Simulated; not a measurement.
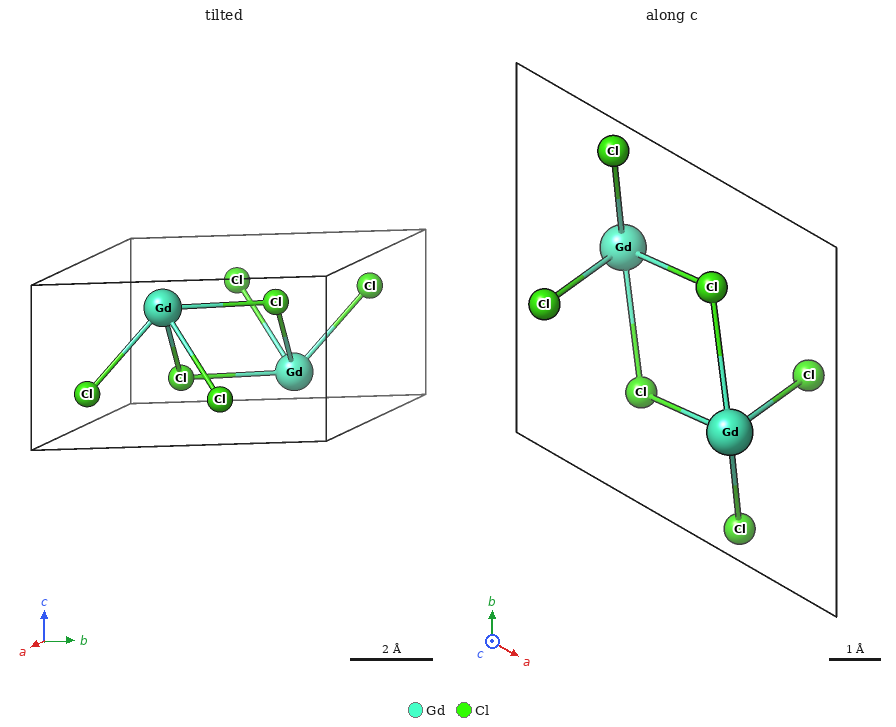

Ball-and-stick representation of a periodic structure, projected slightly off an axis and along the c axis. The edges of the conventional unit cell are marked.

Unit-cell dimensions: a = 7.363 Å, b = 7.363 Å, c = 4.105 Å, α = 90.00°, β = 90.00°, γ = 120.00°.

### Find the formula by counting the atoms in the cell.

GdCl3. The cell holds 2 Gd, 6 Cl, counting shared atoms by their share.

### Name the space group.

P6_3/m (No. 176), with Gd on 2c and Cl on 6h.

### How far does the bonding extend?

The bonds build a three-dimensional framework.

Provenance: a structure as deposited in the Crystallography Open Database. Earlier steps of the study may have refined or changed the cell and positions. It was the input of a calculation with the program.

Cost: the run behind this (8 atoms in its input) needed 3.5 min (wall time) on 4 threads of Arm Neoverse V2, with a peak memory of 1.2 GiB. The host was shared, and the program was a development build.
